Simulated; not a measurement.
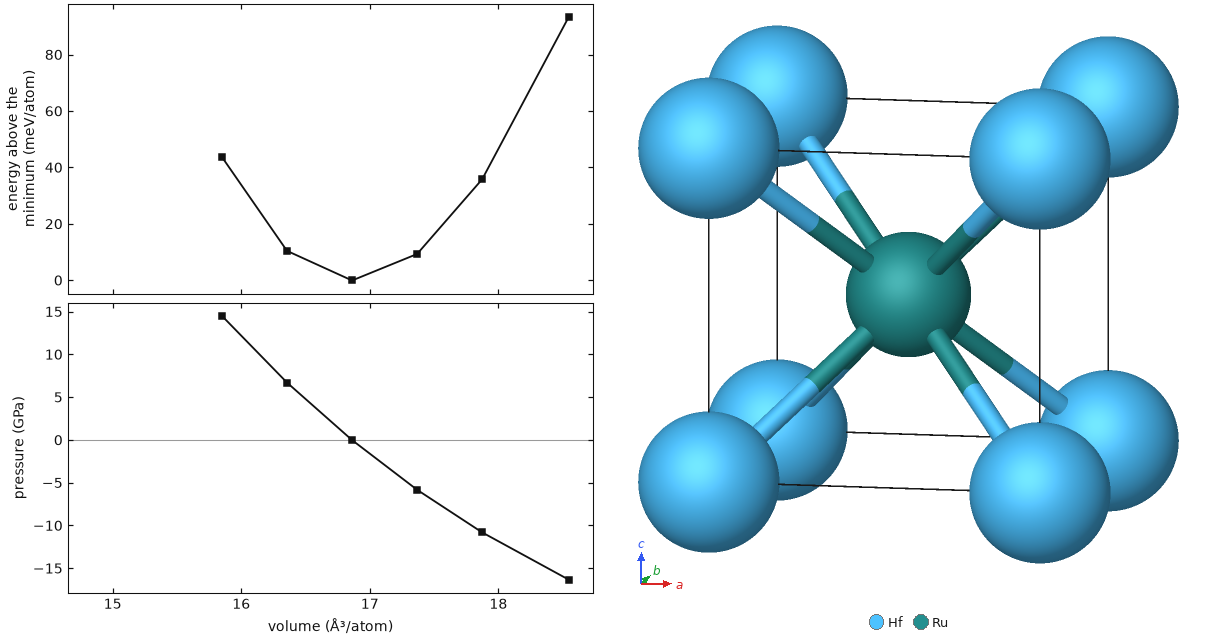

The figure shows the energy above the minimum and pressure against volume for HfRu, space group Pm-3m (No. 221). The conventional cell is drawn beside the plot.

Structure:
```
Hf Ru
1.0
     3.23084    0.00000    0.00000
     0.00000    3.23084    0.00000
     0.00000    0.00000    3.23084
Hf Ru
1 1
Direct
  0.00000 0.00000 0.00000
  0.50000 0.50000 0.50000
```

How it was computed, with an electronic-structure code: third-order Birch-Murnaghan fit to density functional energies at scaled volumes of the given relaxed cell, shape and atoms relaxed at each volume (as far as symmetry leaves them free); energies count from the fitted minimum; plane waves with PAW datasets, Γ-centred k mesh. Level: r2SCAN, no spin polarisation.

```
       setting     value
   wave cutoff    500 eV
        k mesh  14×14×14
   occupations  Gaussian
smearing width    0.1 eV
```

The points at volume 14.839 Å³/atom and 15.345 Å³/atom are left out of the plot. What values does the calculation give there?

```json
{"volume (Å³/atom)": "14.839", "energy above the minimum (meV/atom)": "193.8", "pressure (GPa)": "34.30"}
{"volume (Å³/atom)": "15.345", "energy above the minimum (meV/atom)": "103.2", "pressure (GPa)": "23.54"}
```

Wall times with 2 atoms in the input, where recorded: r2SCAN single point (7 runs), 10 to 15 s each; r2SCAN cell relaxation, 44 s. They ran on one thread of Arm Neoverse V2. Each time covers all that its run computed. The hosts were shared, so the times are rough. The program was a development build.
